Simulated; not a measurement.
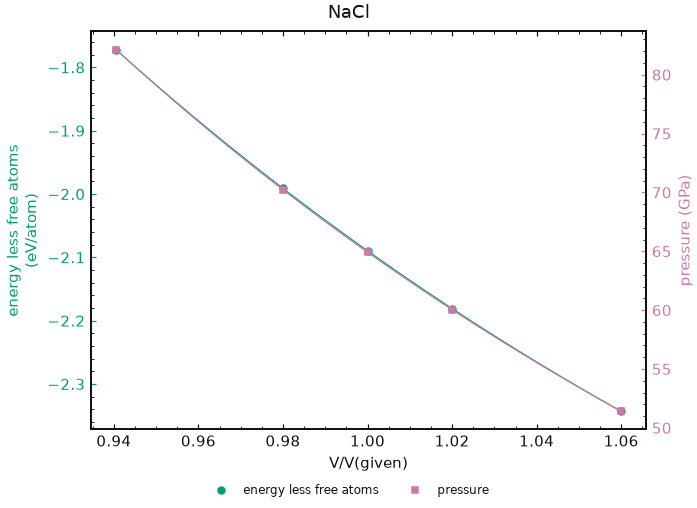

The picture above shows the energy less free atoms and pressure against V/V(given) for NaCl, space group Pm-3m (No. 221).

Structure:
```xyz
2
Lattice="2.8600 0.0000 0.0000 0.0000 2.8600 0.0000 0.0000 0.0000 2.8600" Properties=species:S:1:pos:R:3 pbc="T T T"
Na    0.0000    0.0000    0.0000
Cl    1.4300    1.4300    1.4300
```

Calculation: periodic Kohn-Sham DFT of a crystal at fixed atoms, scaled to the stated factor times the given cell; pressure positive in compression, energy less spherical unpolarised free atoms. Level: PBE.

| setting | value |
| --- | --- |
| method | all-electron LAPW |
| relativity | scalar |
| k mesh | 9×9×9 |
| occupations | Fermi–Dirac |
| smearing width | 0.03 eV |
| basis error target | 0.5 (meV/atom) |
| nucleus | Gaussian |

V(given) is 11.70 Å³/atom.

> What does the energy less free atoms do across the range?

It falls from −1.7719 eV/atom at V/V(given) 0.941 to −2.3432 eV/atom at 1.060.

> What does the pressure do across the range?

It falls from 82.1 GPa at V/V(given) 0.941 to 51.4 GPa at 1.060.

Caveats: cell far from its zero-pressure volume; the volumes run don't bracket the minimum of the energy, so any equilibrium value is extrapolated.

Run times: 5 timed runs behind this (inputs of 2 atoms) took 3.2 to 5.4 s of wall time each (median 3.3 s), on one thread (processor not recorded). The program was a development build.
